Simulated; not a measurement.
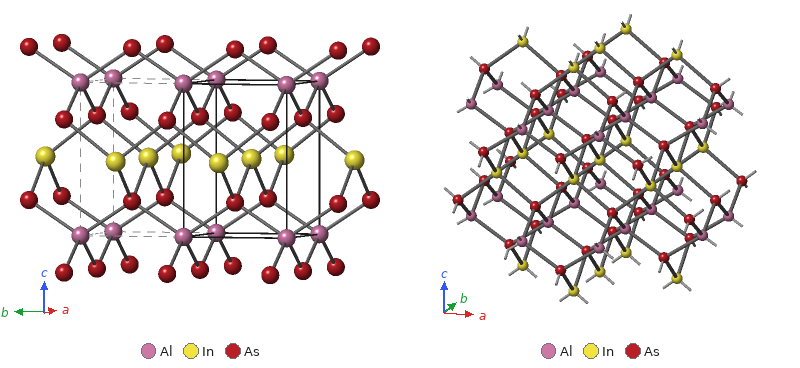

Left: the structure. Right: its underlying net. Nodes are coloured by element. Short stubs are edges that leave the cut-out.

AlInAs₂ (space group P-4m2, No. 115): the geometry relaxed with DFT PBE, scalar-relativistic, plane waves, PAW.

Bonds are taken as Al–As below 2.8 Å and As–In below 3 Å. Atoms with one bond or none are removed and atoms with two bonds are replaced by edges, until no such atom is left.

The result is a uninodal 4-connected, three-periodic net: Al, In and As are 4-connected nodes. It is the dia net, known from diamond, zinc blende and cristobalite. It is a single net, without interpenetration.

| node | links | point symbol | coordination sequence |
| --- | --- | --- | --- |
| Al, In and As | 4 | 6⁶ | 4 12 24 42 64 92 124 162 204 252 |

Time and hardware: a run of the PBE cell relaxation behind this (4 atoms in its input) took 29 s of wall time on 2 threads of Intel Xeon 6975P-C (Granite Rapids), with a peak memory of 0.53 GiB. The host was shared, so the time is rough. The program was a development build.
